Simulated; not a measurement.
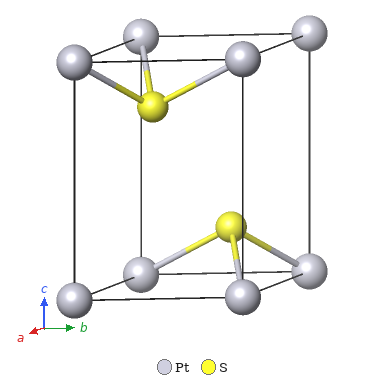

System: PtS₂, space group P-3m1 (No. 164). The picture shows the conventional cell.

Starting cell:
```cif
data_structure
_symmetry_space_group_name_H-M 'P 1'
_symmetry_Int_Tables_number 1
_cell_length_a 3.5432
_cell_length_b 3.5432
_cell_length_c 5.0388
_cell_angle_alpha 90.000
_cell_angle_beta 90.000
_cell_angle_gamma 120.000
_cell_volume 54.78
loop_
_atom_site_label
_atom_site_type_symbol
_atom_site_fract_x
_atom_site_fract_y
_atom_site_fract_z
_atom_site_occupancy
Pt1 Pt 0.00000 0.00000 0.00000 1
S1 S 0.66667 0.33333 0.77300 1
S2 S 0.33333 0.66667 0.22700 1
```

Method: all-electron LAPW DFT, no spin polarisation; energies at scaled volumes of the given cell, shape and fractions fixed, counted from the fit's minimum, third-order Birch-Murnaghan fit. Level: PBEsol.

| setting | value |
| --- | --- |
| k mesh | 9×9×5 |
| occupations | Fermi–Dirac |
| smearing width | 0.05 eV |
| potentials | all electron LAPW, scalar relativistic |
| program settings | basis error eV/atom 0.001 |

Describe the result: the energy and pressure against volume. The volume takes the values 17.17, 17.53, 17.90, 18.26, 18.63, 18.99, 19.36 Å³/atom.

A third-order Birch–Murnaghan fit gives V0 = 19.04 Å³/atom, B0 = 139 GPa and B′ = 4.7. The energy is 97.44 meV/atom at volume 17.17 Å³/atom and 2.25 meV/atom at 19.36 Å³/atom; the lowest computed point is at volume 18.99 Å³/atom (0.06 meV/atom). The pressure falls from 18.41 GPa at volume 17.17 Å³/atom to −2.21 GPa at 19.36 Å³/atom, and changes sign near 19.04 Å³/atom.

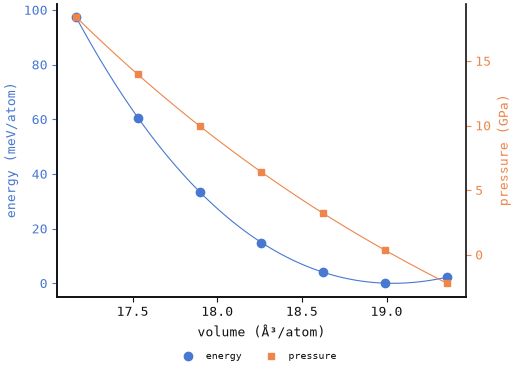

Limits of the calculation: spin-orbit coupling left out, heavy elements; the atomic fractions, and in a volume scan the shape, are frozen while scaling, which makes layered, chain and framework solids too stiff.

Timing: a run of the PBEsol equation of state behind this (3 atoms in its input) needed 1.9 min of wall time on 2 threads of Arm Neoverse V1. The host was shared, and the program was a development build.
